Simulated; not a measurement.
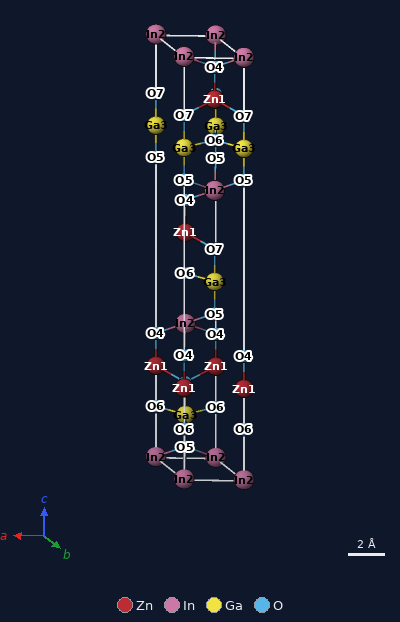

**Figure 1.** The structure (ball-and-stick view of the cell 3 times as large as that of the calculation, set on its symmetry axes, seen at an oblique angle; atoms are numbered from 1 in the order of the input).

**Two runs on ZnInGaO4**

System: ZnInGaO4 (7 atoms in the cell).
Method of run 1: DFT PBE, scalar-relativistic, plane waves, PAW, no spin polarisation.

The structure derives from a Materials Project entry. Text and figures count atoms from 1; the logs count them from 0 in places.

Input file, run 1:
```yaml
crystal:
  lattice:
    - [-1.6803268679, 2.9104115085, 0.0]
    - [-3.3606537358, 0.0, 0.0]
    - [-1.6803268679, 0.9701371695, 8.713405462]
  atoms:
    - { symbol: Zn, position: [0.781618, 0.781618, 0.655146] }
    - { symbol: In, position: [0.997232, 0.997232, 0.008304] }
    - { symbol: Ga, position: [0.212966, 0.212966, 0.361102] }
    - { symbol: O, position: [0.704857, 0.704857, 0.885429] }
    - { symbol: O, position: [0.288642, 0.288642, 0.134074] }
    - { symbol: O, position: [0.878283, 0.878283, 0.365151] }
    - { symbol: O, position: [0.136401, 0.136401, 0.590797] }
basis:
  ecutwfc: 500
  fft_grid_basis: typed
kpoints:
  mp_grid: { grid: [9, 9, 10] }
hamiltonian:
  xc: pbe
  pseudopotentials: { kind: paw }
scf:
  occupations: { method: gaussian, width: 0.05 }
output:
  forces: true
  stress: true
  eigenvalues: true
  bader: true
  write_density: true
  volumetric_format: npy
  elf: true
```

Launched with:
```bash
dft run input.yaml --threads 2 --pin off --max-ram 4096MiB --backend cpu --events-out ev --progress --plain --runs-dir out
```

Hardware: 2 threads of Intel Xeon @ 2.50GHz (Skylake/Cascade Lake), 32 GiB of memory available, shared host.

Output, shortened to warnings, some set-up lines, iterations and results (run 1):
```
Warning: crystal.symmetry: narrowed to the stabiliser of the k-point mesh — unitary ops 6 → 2; excluded 4 operations that carry a point of the 9×9×10 mesh (shift [0, 0, 0]) off the mesh (the run samples exactly the mesh kpoints.mp_grid names, as under crystal.symmetry.detect: false, and its converged state has the mesh's symmetry, not the crystal's; ε∞, the Born charges and the force constants of …
Basis set: ecut = 500 eV, 2179 PW (Γ), exchange–correlation on 50×50×144 points (8 copies of the dense FFT grid, shifted against one another)
Symmetry: 2 space group operations
k-points: 230 of 810 (time reversal used)
Initial density: superposition of atomic densities (neutral atoms: chi_scale 0, normalization atom), corrected by the library's trained network
[...]
SCF iter   1: F=—  HF=-14971.112709 eV  |F-HF|=—  |Δ(HF+E_count)|=         —  Δρ=2.20e-3  dr2=7.78e-3  ethr=1.77e-3  ⟨swp⟩=6.0  Hψ=33847  notcnv=0  defer=12
SCF iter   2: F=—  HF=-14971.112592 eV  |F-HF|=—  |Δ(HF+E_count)|=   1.17e-4  Δρ=1.15e-3  dr2=2.27e-3  ethr=1.26e-5  ⟨swp⟩=2.1  Hψ=16298  notcnv=0  defer=56
SCF iter   3: F=—  HF=-14971.112291 eV  |F-HF|=—  |Δ(HF+E_count)|=   3.01e-4  Δρ=7.45e-4  dr2=6.87e-4  ethr=3.65e-6  ⟨swp⟩=2.0  Hψ=12623  notcnv=0  defer=56
SCF iter   4: F=—  HF=-14971.112146 eV  |F-HF|=—  |Δ(HF+E_count)|=   1.45e-4  Δρ=1.61e-4  dr2=2.63e-5  ethr=1.11e-6  ⟨swp⟩=2.1  Hψ=11003  notcnv=0  defer=56
SCF iter   5: F=—  HF=-14971.112132 eV  |F-HF|=—  |Δ(HF+E_count)|=   1.40e-5  Δρ=1.23e-4  dr2=9.73e-6  ethr=4.24e-8  ⟨swp⟩=2.0  Hψ=12176  notcnv=0  defer=56
SCF iter   6: F=—  HF=-14971.112130 eV  |F-HF|=—  |Δ(HF+E_count)|=   1.70e-6  Δρ=4.63e-5  dr2=1.77e-6  ethr=1.57e-8  ⟨swp⟩=2.0  Hψ=13922  notcnv=0  defer=56
SCF iter   7: F=—  HF=-14971.112130 eV  |F-HF|=—  |Δ(HF+E_count)|=   3.75e-7  Δρ=1.47e-5  dr2=2.14e-7  ethr=2.85e-9  ⟨swp⟩=2.0  Hψ=12052  notcnv=0  defer=56
SCF iter   8: F=-14971.112130 eV  HF=-14971.112130 eV  |F-HF|=6.76e-8  |Δ(HF+E_count)|=   1.63e-7  Δρ=1.23e-5  dr2=9.98e-8  ethr=1.61e-10  ⟨swp⟩=9.4  Hψ=37459  notcnv=0
SCF 1 converged in 8 iterations: F = -14971.112130 eV  dr2 = 9.98e-8
SCF converged after 8 iterations
Free energy (F): -14971.112130 eV
Harris-Foulkes:  -14971.112130 eV  (|F-HF|=6.76e-8)
Internal energy: -14971.112130 eV  (E = F + TS)
E sigma→0 (E₀):  -14971.112130 eV
Fermi energy:    8.358833 eV
--- Per-component energies (eV) ---
  E_band       = -10.538740
  E_kinetic    = 1189.706195
  E_local      = -5939.614529  (includes V_loc(G=0)·N_el)
  E_nonlocal   = 1617.703659
  E_hartree    = 2495.170964
  E_xc         = -711.093607
  E_vxc        = -579.512044  (∫ρ·V_xc dr)
  E_paw        = -8625.100973  (= ΣΔE_a)
  E_vpaw       = -1289.160915  (= ΣTr[D̂ρ^β])
  E_aug_tail   = 0.003931  (compensation charges beyond the density's cutoff)
  E_ewald      = -4997.887771
  E_smearing   = -0.000000  (= −TS)
  E_closure    = 0.000000  (closes the sum)
  Σ components = -14971.112130   (vs F -14971.112130, Δ=0.00e0)
--- Forces (eV/Å), atoms counted from 1 ---
  atom   1  Zn     0.00000036    -0.00000021     0.03537510
  atom   2  In    -0.00000003     0.00000002     0.04654550
  atom   3  Ga    -0.00000018     0.00000010     0.02636366
  atom   4  O     -0.00000008     0.00000004     0.01250127
  atom   5  O      0.00000010    -0.00000006    -0.04402109
  atom   6  O      0.00000006    -0.00000004    -0.07239272
  atom   7  O     -0.00000011     0.00000006    -0.00433445
  max |Σ_I F_I| component: 3.73e-5 eV/Å
--- Stress (GPa, compression-positive) ---
       -0.594793      -0.000003       0.000000
       -0.000003      -0.594796      -0.000000
        0.000000      -0.000000      -0.681304
  P = ⅓ Tr σ = -0.6236 GPa (-6.236 kbar)
--- Bader charges: 7 sites ---
  site symbol  charge [e]  shift [e]
     0     Zn      1.2487     0.0094
     1     In      1.8390     0.0000
     2     Ga      1.8693     0.0111
     3      O     -1.2201     0.0025
     4      O     -1.2334     0.0020
     5      O     -1.2741     0.0071
     6      O     -1.2294     0.0089
  estimated error of the sums over rays = 4.3e-4 e
```

The input of run 2 differs as follows (lines with − go, lines with + come):
```diff
-  xc: pbe
+  xc: r2scan
-  elf: true
```

Predict how the results change.

The total energies belong to different methods, so their difference says nothing on which is more stable or more accurate. The gap on the mesh goes from 1.07 to 1.53 eV. The pressure goes from −0.62 to −7.37 GPa. The largest force goes from 0.072 to 0.123 eV/Å. The functional changes from PBE to r2SCAN. The SCF takes 9 iterations against 8.

Output, shortened to warnings, some set-up lines, iterations and results (run 2):
```
Warning: crystal.symmetry: narrowed to the stabiliser of the k-point mesh — unitary ops 6 → 2; excluded 4 operations that carry a point of the 9×9×10 mesh (shift [0, 0, 0]) off the mesh (the run samples exactly the mesh kpoints.mp_grid names, as under crystal.symmetry.detect: false, and its converged state has the mesh's symmetry, not the crystal's; ε∞, the Born charges and the force constants of …
Basis set: ecut = 500 eV, 2179 PW (Γ), exchange–correlation on 100×100×288 points (64 copies of the dense FFT grid, shifted against one another)
Symmetry: 2 space group operations
k-points: 230 of 810 (time reversal used)
Initial density: superposition of atomic densities (neutral atoms: chi_scale 0, normalization atom), corrected by the library's trained network
[...]
SCF iter   1: F=—  HF=-15004.667859 eV  |F-HF|=—  |Δ(HF+E_count)|=         —  Δρ=1.51e-2  dr2=1.10e-1  dr2_τ=2.05e-1  ethr=1.77e-3  ⟨swp⟩=6.0  Hψ=33845  notcnv=0  defer=12
SCF iter   2: F=—  HF=-15004.753381 eV  |F-HF|=—  |Δ(HF+E_count)|=   8.55e-2  Δρ=5.94e-3  dr2=2.09e-2  dr2_τ=1.08e-3  ethr=1.78e-4  ⟨swp⟩=2.2  Hψ=18241  notcnv=0  defer=448
SCF iter   3: F=—  HF=-15004.750893 eV  |F-HF|=—  |Δ(HF+E_count)|=   2.49e-3  Δρ=3.91e-3  dr2=6.81e-3  dr2_τ=3.91e-4  ethr=3.37e-5  ⟨swp⟩=2.0  Hψ=13114  notcnv=0  defer=218
SCF iter   4: F=—  HF=-15004.749807 eV  |F-HF|=—  |Δ(HF+E_count)|=   1.09e-3  Δρ=6.19e-4  dr2=3.02e-4  dr2_τ=5.10e-5  ethr=1.10e-5  ⟨swp⟩=2.0  Hψ=11998  notcnv=0  defer=218
SCF iter   5: F=—  HF=-15004.749819 eV  |F-HF|=—  |Δ(HF+E_count)|=   1.18e-5  Δρ=2.51e-4  dr2=4.28e-5  dr2_τ=4.35e-6  ethr=4.87e-7  ⟨swp⟩=2.0  Hψ=15812  notcnv=0  defer=218
SCF iter   6: F=—  HF=-15004.749832 eV  |F-HF|=—  |Δ(HF+E_count)|=   1.29e-5  Δρ=1.37e-4  dr2=1.12e-5  dr2_τ=1.11e-6  ethr=6.91e-8  ⟨swp⟩=2.0  Hψ=14699  notcnv=0  defer=218
SCF iter   7: F=—  HF=-15004.749832 eV  |F-HF|=—  |Δ(HF+E_count)|=   1.55e-7  Δρ=2.94e-5  dr2=8.03e-7  dr2_τ=6.16e-8  ethr=1.81e-8  ⟨swp⟩=2.0  Hψ=14893  notcnv=0  defer=218
SCF iter   8: F=—  HF=-15004.749832 eV  |F-HF|=—  |Δ(HF+E_count)|=   1.51e-7  Δρ=1.25e-5  dr2=1.25e-7  dr2_τ=9.43e-9  ethr=1.29e-9  ⟨swp⟩=2.0  Hψ=15348  notcnv=0  defer=218
SCF iter   9: F=-15004.749832 eV  HF=-15004.749832 eV  |F-HF|=2.64e-8  |Δ(HF+E_count)|=   2.82e-8  Δρ=7.22e-6  dr2=3.95e-8  dr2_τ=4.61e-9  ethr=1.61e-10  ⟨swp⟩=8.2  Hψ=32410  …
SCF 1 converged in 9 iterations: F = -15004.749832 eV  dr2 = 3.95e-8
SCF converged after 9 iterations
Free energy (F): -15004.749832 eV
Harris-Foulkes:  -15004.749832 eV  (|F-HF|=2.64e-8)
Internal energy: -15004.749832 eV  (E = F + TS)
E sigma→0 (E₀):  -15004.749832 eV
Fermi energy:    8.243661 eV
--- Per-component energies (eV) ---
  E_band       = -50.261053
  E_kinetic    = 1192.558562
  E_local      = -5954.381186  (includes V_loc(G=0)·N_el)
  E_nonlocal   = 1622.204894
  E_hartree    = 2508.114280
  E_xc         = -674.717398
  E_vxc        = -633.619394  (∫ρ·V_xc dr)
  E_paw        = -8700.647210  (= ΣΔE_a)
  E_vpaw       = -1332.752939  (= ΣTr[D̂ρ^β])
  E_aug_tail   = 0.003903  (compensation charges beyond the density's cutoff)
  E_vtau       = 39.498434  (kinetic-family band-sum trace: ∫τ·v_τ [+ j·A + Jᵃ·Aᵃ] dr)
  E_ewald      = -4997.887771
  E_core_change = 0.002094  (= ΣΔE_core)
  E_smearing   = -0.000000  (= −TS)
  E_closure    = -0.000000  (closes the sum)
  Σ components = -15004.749832   (vs F -15004.749832, Δ=0.00e0)
--- Forces (eV/Å), atoms counted from 1 ---
  atom   1  Zn    -0.00000322     0.00000186     0.00419328
  atom   2  In     0.00000000    -0.00000000     0.04865711
  atom   3  Ga     0.00000048    -0.00000028     0.04826841
  atom   4  O      0.00000004    -0.00000002     0.11398487
  atom   5  O      0.00000221    -0.00000128    -0.02395590
  atom   6  O     -0.00000589     0.00000340    -0.06812531
  atom   7  O     -0.00000222     0.00000128    -0.12301432
  max |Σ_I F_I| component: 8.59e-6 eV/Å
--- Stress (GPa, compression-positive) ---
       -7.362430      -0.000009       0.000015
       -0.000009      -7.362440      -0.000008
        0.000015      -0.000009      -7.376200
  P = ⅓ Tr σ = -7.3670 GPa (-73.670 kbar)
--- Bader charges: 7 sites ---
  site symbol  charge [e]  shift [e]
     0     Zn      1.3129     0.0098
     1     In      1.9450     0.0003
     2     Ga      1.9601     0.0117
     3      O     -1.2893     0.0028
     4      O     -1.3016     0.0021
     5      O     -1.3333     0.0076
     6      O     -1.2937     0.0093
  estimated error of the sums over rays = 5.1e-4 e
```

The two runs side by side:

```tsv
quantity	run 1	run 2
outcome	converged	converged
free energy per atom (eV)	−2138.7303	−2143.5357
gap on the mesh (eV)	1.07	1.53
pressure (GPa)	−0.62	−7.37
largest force (eV/Å)	0.072	0.123
SCF iterations	8	9
irreducible k-points	230	230
plane waves at Γ	2179	2179
wall time (shared host)	92 s	1.9 min
```

For both runs: Warnings: the k-point mesh lowers the symmetry that the run can use. For run 2: The cell is under a tension of 7.4 GPa at this level, so it is not at its volume of zero pressure.
